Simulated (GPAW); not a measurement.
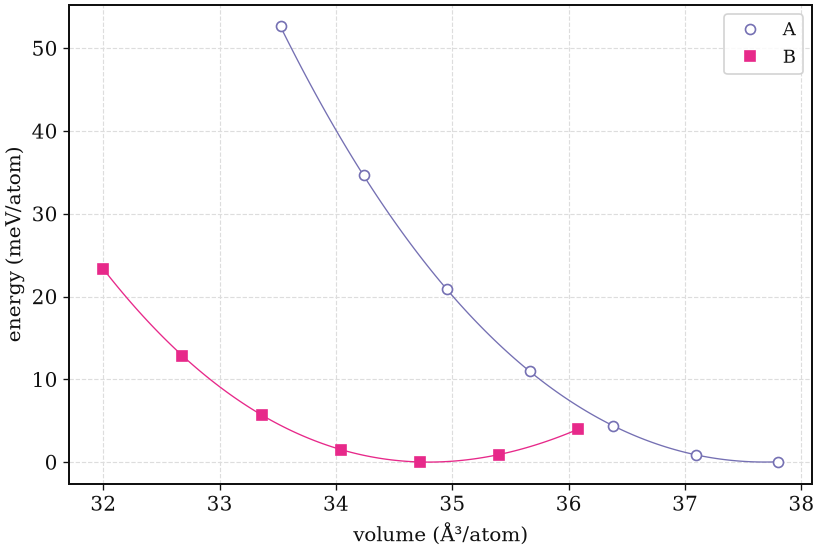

The figure compares two calculations of the energy against volume, each curve from its own zero. The first is for MgI₂, space group P-3m1 (No. 164).

The cell holds 3 atoms.

Calculation (GPAW 26.7.0): PAW DFT in plane waves, on a grid or in atomic orbitals, no spin polarisation; energies at scaled volumes of the given cell, shape and fractions fixed, counted from the fit's minimum, third-order Birch-Murnaghan fit. Level: PBE.

k mesh 8×8×4; occupations Fermi–Dirac; smearing width 0.05 eV; potentials GPAW PAW data sets (gpaw data 1.2.1); wave cutoff 800 eV; program settings basis pw.

In the second, Mg is replaced by Cd on all its sites, which gives CdI₂ in the same structure. The second calculation uses wave cutoff 600 eV.

### Which of A and B is the second calculation, and what did the change do?

A. The equilibrium volume rises from 34.80 to 37.69 Å³/atom (+8.3 %) and the bulk modulus hardly changes (28.6 and 29.0 GPa).

For MgI₂, limits of the calculation: the atomic fractions, and in a volume scan the shape, are frozen while scaling, which makes layered, chain and framework solids too stiff.

For CdI₂, limits of the calculation: the fit and the printed pressures may not fully agree, or the minimum may lie near the end of the range; the atomic fractions, and in a volume scan the shape, are frozen while scaling, which makes layered, chain and framework solids too stiff.

V0 and the bulk modulus come from third-order Birch–Murnaghan fits.

Cost: of two timed runs behind this (PBE equation of state; inputs of 3 atoms), the shorter took 3.7 min of wall time and the longer 6.3 min, on one thread of Arm Neoverse V2. The hosts were shared with other jobs.
